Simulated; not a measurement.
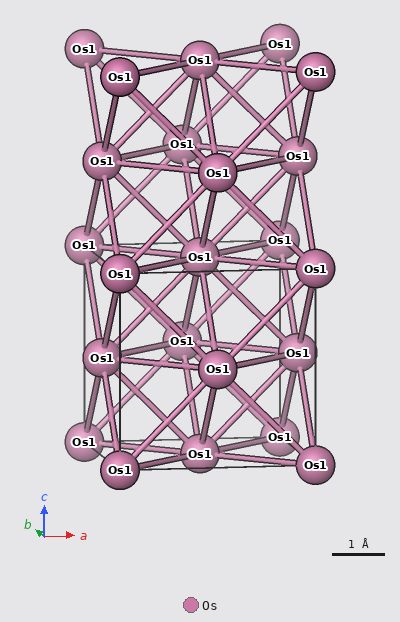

The structure (ball-and-stick view of the cell 4 times as large as that of the calculation, set on its symmetry axes, repeated 1 × 1 × 2, seen slightly off an axis; atoms are numbered from 1 in the order of the input). Near neighbours in the crystal (not all of them lie inside the picture): Os has 12 Os at 2.75 Å.

# Single-point calculation of Os

System: Os (Fm-3m, 1 atom in the cell).
Method: DFT, r2SCAN, PAW with the program's default frozen-core files, scalar-relativistic, no spin polarisation.

The structure derives from an entry of the Crystallography Open Database. It belongs to a series of runs on one base structure; here: no spin polarisation, PAW files. Figures and captions count atoms from 1; the log counts them from 0 in places.

What the program printed:
```
Engine: dft, aarch64-unknown-linux-gnu
Pseudopotentials: kind: paw
Pseudopotential: Os, paw, valence charge 16, recommended cutoff 500 eV (meta_gga), Os.paw
Functional definition: r2SCAN
  parameter k0 = 0.174
  parameter k1 = 0.065
  parameter a1 = 4.9479
  exchange = r2scan_x(k0 = k0, k1 = k1, a1 = a1)
  correlation = r2scan_c
Crystal: 1 atoms, lattice volume = 14.716 Å³
Basis set: ecut = 500 eV, 339 PW (Γ), exchange–correlation on 96×96×96 points (64 copies of the dense FFT grid, shifted against one another)
Bands: 12, of which v1, the nominal top of the filled ones, is band 8 counted from 1 (7 counted from 0)
Symmetry: 48 space group operations
Space group: Fm-3m (ITA 225), of the structure as read, at distance tolerance 2.5e-5 Å
k-points: 165 of 4913
Non-local potential: Os, projectors of the file, l = 0: 3, l = 1: 2, l = 2: 2, l = 3: 1
PAW form: soft (Blöchl's): semilocal exchange-correlation on the pseudo side does not see the compensation charge
PAW frozen core: Os, regenerated for the run's functional (the file was generated under x = pbe(κ = 0.804, μ = 0.2195149727645171), c = pbe(β = 0.06672455060314922))
PAW one-centre angular grid: Os, 590 points (default); XC on 160 Gauss nodes
Initial density: superposition of atomic densities (neutral atoms: chi_scale 0, normalization atom), corrected by the library's trained network
Initial wavefunctions: pseudopotential atomic-orbital guess
Functional: x = r2scan, c = r2scan; τ floored in thin density (d = 2e-4 eV/Å³)
SCF iter   1: F=-11397.440104 eV  HF=-11397.424564 eV  |F-HF|=1.55e-2  |Δ(HF+E_count)|=         —  Δρ=9.06e-3  dr2=4.14e-3  dr2_τ=1.66e-2  ethr=1.77e-3  ⟨swp⟩=5.1  Hψ=11759  notcnv=0
preconditioner: auto → none  [metal: Δε(μ)=0.005 eV  Ē_g=12.031 eV  σ=0.050 eV  W_gap=0.02  n_scr=0 (ndim 8)  ℏωp=27.4 eV  f_vac=0.000  D(μ)=1.19/eV (n_scr^D=14)]
SCF iter   2: F=-11397.441081 eV  HF=-11397.440507 eV  |F-HF|=5.74e-4  |Δ(HF+E_count)|=   1.59e-2  Δρ=4.01e-3  dr2=4.35e-4  dr2_τ=2.85e-4  ethr=2.59e-5  ⟨swp⟩=2.0  Hψ=5271  notcnv=0  defer=9
SCF iter   3: F=-11397.441133 eV  HF=-11397.441066 eV  |F-HF|=6.76e-5  |Δ(HF+E_count)|=   5.59e-4  Δρ=1.23e-3  dr2=3.77e-5  dr2_τ=2.71e-5  ethr=2.72e-6  ⟨swp⟩=2.3  Hψ=3178  notcnv=0  defer=9
SCF iter   4: F=-11397.441135 eV  HF=-11397.441134 eV  |F-HF|=1.72e-6  |Δ(HF+E_count)|=   6.77e-5  Δρ=1.03e-4  dr2=6.63e-7  dr2_τ=6.94e-8  ethr=2.36e-7  ⟨swp⟩=2.0  Hψ=2688  notcnv=0  defer=9
iter 5 did not close the SCF: its close was put off for the readings that it lacked (scf_convergence_deferred on its scf_iter line)
SCF iter   5: F=-11397.441136 eV  HF=-11397.441136 eV  |F-HF|=5.03e-8  |Δ(HF+E_count)|=   2.36e-6  Δρ=2.60e-5  dr2=8.86e-8  dr2_τ=1.51e-8  ethr=4.14e-9  ⟨swp⟩=2.0  Hψ=3150  notcnv=0  defer=9
SCF iter   6: F=-11397.441136 eV  HF=-11397.441136 eV  |F-HF|=8.26e-10  |Δ(HF+E_count)|=   2.09e-8  Δρ=3.24e-6  dr2=8.51e-10  dr2_τ=6.88e-11  ethr=5.54e-10  ⟨swp⟩=2.4  Hψ=6811  notcnv=0
SCF 1 converged in 6 iterations: F = -11397.441136 eV  dr2 = 8.51e-10
  greatest PAW one-centre occupation: 1.000 electrons in one spin orbital (limit 2), on the Os atom at site 0 (counted from 0), in its partial waves of l = 0
SCF converged after 6 iterations
Free energy (F): -11397.441136 eV
Harris-Foulkes:  -11397.441136 eV  (|F-HF|=8.26e-10)
Internal energy: -11397.431747 eV  (E = F + TS)
E sigma→0 (E₀):  -11397.436441 eV
Entropy (-TS):   -0.009389 eV (-9.389 meV/atom)
Fermi energy:    24.155130 eV
--- Per-component energies (eV) ---
  E_band       = -103.688596
  E_kinetic    = 561.050187
  E_local      = -834.154634  (includes V_loc(G=0)·N_el)
  E_nonlocal   = -1.746938
  E_hartree    = 341.078685
  E_xc         = -252.151312
  E_vxc        = -313.037763  (∫ρ·V_xc dr)
  E_paw        = -9038.729337  (= ΣΔE_a)
  E_vpaw       = -216.278462  (= ΣTr[D̂ρ^β])
  E_aug_tail   = -0.000142  (compensation charges beyond the density's cutoff)
  E_vtau       = 18.322592  (kinetic-family band-sum trace: ∫τ·v_τ [+ j·A + Jᵃ·Aᵃ] dr)
  E_ewald      = -2172.393244
  E_core_change = -0.385013  (= ΣΔE_core)
  E_smearing   = -0.009389  (= −TS)
  E_closure    = 0.000000  (closes the sum)
  Σ components = -11397.441136   (vs F -11397.441136, Δ=0.00e0)
--- Forces (eV/Å), atoms counted from 1 ---
  atom   1  Os    -0.00000000    -0.00000000     0.00000000
  max |Σ_I F_I| component: 9.04e-32 eV/Å
--- Stress (GPa, compression-positive) ---
      -16.824231       0.000000      -0.000000
       -0.000000     -16.824231      -0.000000
        0.000000       0.000000     -16.824231
  P = ⅓ Tr σ = -16.8242 GPa (-168.242 kbar)
--- Band table (eV; the first three rows and the last of 165) ---
  k-point 0: bands = ["-64.2879", "-22.5699", "-22.5699", "-22.5699", "13.2899", "21.2715", "21.2715", "21.2715", "24.1908", "24.1908", "38.1448", "43.9240"]
  k-point 1: bands = ["-64.2849", "-22.6047", "-22.5746", "-22.5746", "13.4525", "21.1723", "21.3435", "21.3435", "24.1387", "24.1387", "38.4390", "43.2112"]
  k-point 2: bands = ["-64.2762", "-22.7036", "-22.5878", "-22.5878", "13.9204", "20.9216", "21.5277", "21.5277", "24.0295", "24.0295", "39.2338", "41.8069"]
  k-point 164: bands = ["-64.1676", "-23.2453", "-23.1849", "-22.9316", "18.5252", "19.7780", "20.2970", "23.4569", "27.1046", "32.8548", "34.5661", "34.7086"]
--- Löwdin populations: 1 site ---
  site symbol       q [e]
     0     Os     15.8152
  spilling = 0.011551 (of n_electrons = 16.000000)
```

File populations.tsv:
```
# site	symbol	l	j	q
# orbitals = lowdin
# n_electrons = 16.000000
# spilling = 0.011551
0	Os	0_5S	-	1.987659
0	Os	0_6S	-	0.953519
0	Os	1_5P	-	5.995984
0	Os	2_5D	-	6.878028
```

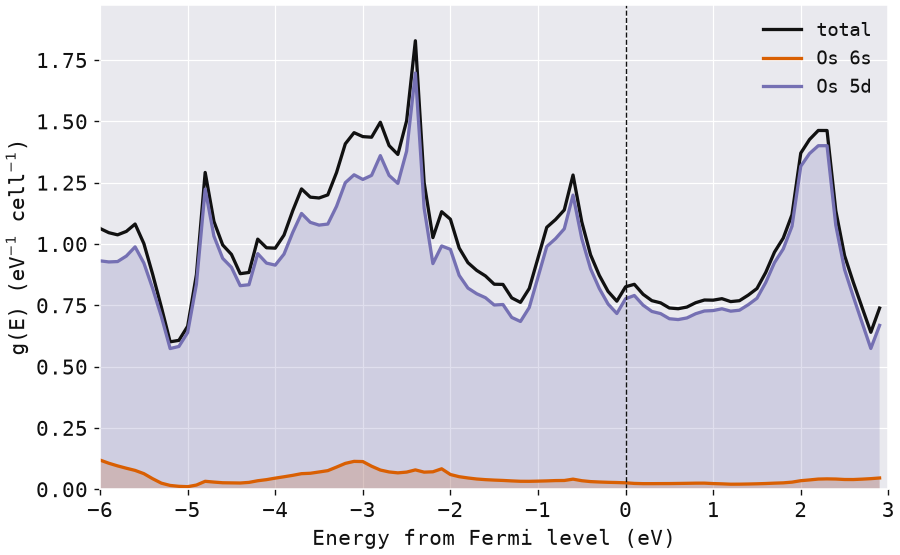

Density of states (projected on Löwdin-orthogonalised atomic shells), with energies from the Fermi level. There are states at the Fermi level: a metal at this level of theory.

This output came from the following input.

The input:
```yaml
crystal:
  lattice:
    - [0.0, 1.945, 1.945]
    - [1.945, 0.0, 1.945]
    - [1.945, 1.945, 0.0]
  atoms:
    - { symbol: Os, position: [0.0, 0.0, 0.0] }
kpoints:
  mp_grid: { grid: [17, 17, 17] }
scf:
  occupations: { method: fermi_dirac, width: 0.05 }
  lower_state_search: "off"
hamiltonian:
  xc: r2scan
  pseudopotentials: { kind: paw }
output:
  forces: true
  stress: true
  eigenvalues: true
  populations: true
  dos: { projected: true, de: 0.1, e_range: [-8, 5] }
```

Launched with:
```bash
dft run input.yaml --threads 1 --pin off --max-ram 3072MiB --backend cpu --events-out ev --progress --plain --runs-dir out
```

Key numbers:

- outcome: converged
- space group (tolerance 0.01 Å): Fm-3m (225)
- electrons treated: 16
- free energy: −11397.4411 eV
- Fermi energy: 24.155 eV
- pressure: −16.82 GPa
- electronic character: metal
- largest force (length of the vector): under 0.001 eV/Å
- hardware: 1 thread of Arm Neoverse V1, 24 GiB of memory available, shared host
- wall time: 5.5 s
- peak memory: 0.35 GiB

Notes:

Spin–orbit coupling is left out, which matters for Os. The cell is under a tension of 16.8 GPa at this level, so it is not at its volume of zero pressure.
